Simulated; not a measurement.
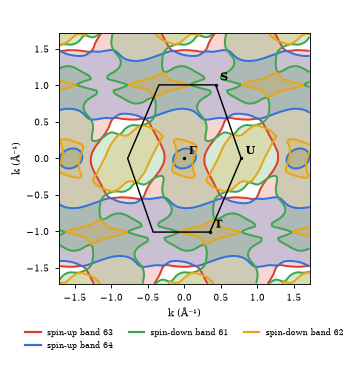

FeAs (space group Pnma, No. 62): cut through the Fermi surface in the plane through Γ, U and S, filled states shaded.

These are results of an electronic-structure code, DFT LDA, scalar-relativistic, plane waves, PAW; levels and slopes on a dense k mesh at the converged density, not measurements. Collinear spin polarisation. The levels come from a k mesh of 16×26×14 points. The geometry was not relaxed (residual pressure −16 GPa, largest force 0.7 eV/Å). Sheets, masses and frequencies are those of this strained cell.

### At which labelled points is each band filled?

```tsv
band	Γ	U	S	T
spin-up band 63	filled	empty	filled	filled
spin-up band 64	at the level	empty	filled	filled
spin-down band 61	filled	filled	empty	at the level
spin-down band 62	filled	filled	empty	at the level
```

Another magnetic order may lie lower. The run ends with a net moment of 2.2 μB a cell, the order reached from its starting moments, not necessarily the lowest. This solution isn't shown to be the electronic ground state.

Time and hardware: the run behind this (8 atoms in its input) took 23 min of wall time on 2 threads of Arm Neoverse N1, with a peak memory of 3 GiB. The host was shared with other jobs. The program was a development build.
